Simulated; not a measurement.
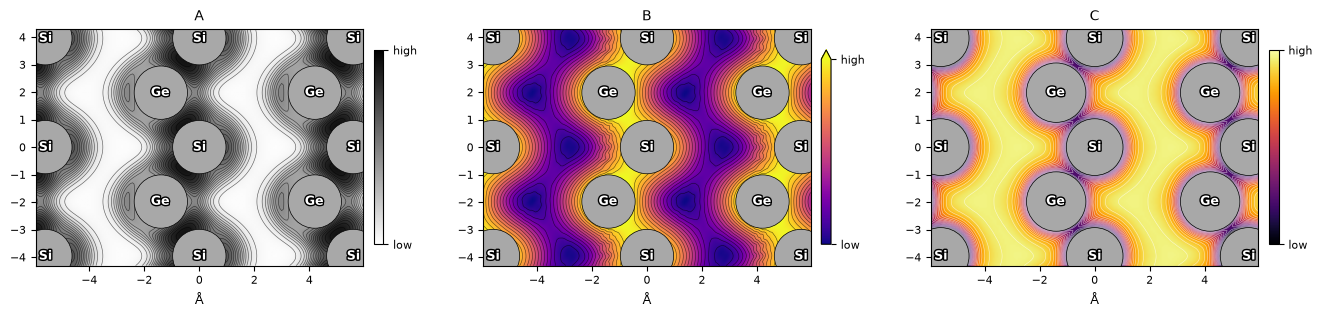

SiGe: 3 fields on the (110) plane of the conventional cell, with unlabelled colour scales. Grey discs cover the atomic cores.

Space group F-43m; a structure from a database of computed crystals, not necessarily the ambient phase.

The calculation used DFT PBE, scalar-relativistic, plane waves, PAW.

```
Si Ge
1.0
     5.59824    0.00000    0.00000
     0.00000    0.00000   -5.59824
     0.00000    5.59824    0.00000
Si Ge
4 4
Direct
  0.50000 0.50000 0.00000
  0.00000 0.50000 0.50000
  0.00000 0.00000 0.00000
  0.50000 0.00000 0.50000
  0.75000 0.75000 0.25000
  0.25000 0.75000 0.75000
  0.25000 0.25000 0.25000
  0.75000 0.25000 0.75000
```

### Which field does each panel show? The fields are: electron localisation function, electrostatic potential energy of an electron and valence pseudo-density.

Panel A: electron localisation function. Panel B: valence pseudo-density. Panel C: electrostatic potential energy of an electron (low next to the atoms, rising into the space between them). From the grid: Si–Ge (2.42 Å): ρ is about 0.53 e/Å³ halfway; the ELF peaks at about 0.95 between the atoms, as expected for a covalent bond.

Timing: a run of the PBE cell relaxation behind this (2 atoms in its input) took 10 s of wall time on one thread of Arm Neoverse V1. Command: `dft run input.yaml --threads 1 --pin off --max-ram 2560MiB --backend cpu --events-out ev --progress --plain --runs-dir out`. The host was shared with other jobs. The program was a development build.
